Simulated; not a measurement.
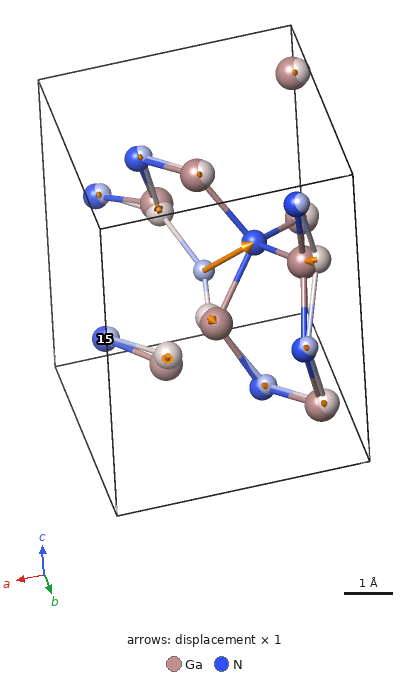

This is a relaxation of a defect cell of composition Ga8N7 (cell charge +3) (started half-way along a vacancy jump, in the symmetry of that start). The starting structure is drawn faded, the final one solid; orange arrows show the displacements, at their true length.

A ball-and-stick model of the cell of the calculation (origin shifted), seen from a free direction.

These are results of DFT PBEsol, scalar-relativistic, plane waves, PAW, not measurements.

The input:
```yaml
crystal:
  lattice:
    - [1.5912892447, -2.7561938213, 5.1854260772]
    - [1.5912892447, -2.7561938213, -5.1854260772]
    - [3.1825784893, 5.5123876426, 0.0]
  atoms:
    - { symbol: Ga, position: [0.8329303869, 0.8337362798, 0.1666666667] }
    - { symbol: Ga, position: [0.3329303869, 0.3337362798, 0.1666666667] }
    - { symbol: Ga, position: [0.8329303869, 0.8337362798, 0.6666666667] }
    - { symbol: Ga, position: [0.3329303869, 0.3337362798, 0.6666666667] }
    - { symbol: Ga, position: [0.9162637202, 0.4170696131, 0.3333333333] }
    - { symbol: Ga, position: [0.4162637202, 0.9170696131, 0.3333333333] }
    - { symbol: Ga, position: [0.9162637202, 0.4170696131, 0.8333333333] }
    - { symbol: Ga, position: [0.4162637202, 0.9170696131, 0.8333333333] }
    - { symbol: "N", position: [0.0212362798, 0.6454303869, 0.1666666667] }
    - { symbol: "N", position: [0.5212362798, 0.1454303869, 0.6666666667] }
    - { symbol: "N", position: [0.0212362798, 0.6454303869, 0.6666666667] }
    - { symbol: "N", position: [0.3129029465, 0.1870970535, 0.25] }
    - { symbol: "N", position: [0.6045696131, 0.7287637202, 0.3333333333] }
    - { symbol: "N", position: [0.1045696131, 0.2287637202, 0.8333333333] }
    - { symbol: "N", position: [0.6045696131, 0.7287637202, 0.8333333333] }
total_charge: 3
basis:
  ecutwfc: 420
kpoints:
  mp_grid: { grid: [4, 4, 4] }
hamiltonian:
  xc: pbesol
scf:
  occupations: { method: gaussian, width: 0.05 }
output:
  forces: true
  stress: true
  eigenvalues: true
relax:
  adjacent_minimum: "off"
  f_tol: 0.02
  max_steps: 60
  escape_saddle: false
```

Run as
```bash
dft run input.yaml --threads 4 --pin off --max-ram 9216MiB --backend cpu --events-out ev --progress --plain --runs-dir out
```

Which element moves most?

Nitrogen: up to 1.48 Å, against 0.33 Å for gallium.

What happened in the run?

After 11 accepted moves (12 points after the start) the energy has fallen by 22.621 eV per cell of the calculation. Largest force component: 77 eV/Å at the start, 0.0041 eV/Å at the end. 1 step only repeated the SCF at the same geometry. The largest move is that of N12, 1.48 Å roughly along [−3 0 1]. By element the largest moves are N 1.48 Å, Ga 0.33 Å. The lattice vectors keep their values. Near-neighbour distances that change, for instance: Ga5–N12 3.377 → 1.902 Å, Ga6–N12 2.143 → 3.301 Å, Ga2–N12 1.129 → 1.899 Å, Ga1–N12 2.518 → 1.934 Å. New near contacts form: Ga1–N12 (2.52 → 1.93 Å), Ga4–N12 (2.52 → 1.96 Å), Ga5–N12 (3.38 → 1.90 Å). Near contacts open: Ga6–N12 (2.14 → 3.30 Å). Among the angles between lasting bonds that change: Ga5–N11–Ga8 109.7° → 94.8°, Ga5–N9–Ga6 109.7° → 96.1°, Ga2–N13–Ga6 109.2° → 96.2°.

Limits of the set-up: the periodic images lie only 6.1 Å apart, so the values are limited by the cell's size; the cell is charged, on a uniform background, and energies carry no finite-size correction.

Time and hardware: the PBEsol relaxation behind this (15 atoms in its input) took 3 min of wall time on 4 threads of Intel Xeon Platinum 8259CL (Skylake/Cascade Lake), with a peak memory of 0.99 GiB. The host was shared with other jobs. The program was a development build.
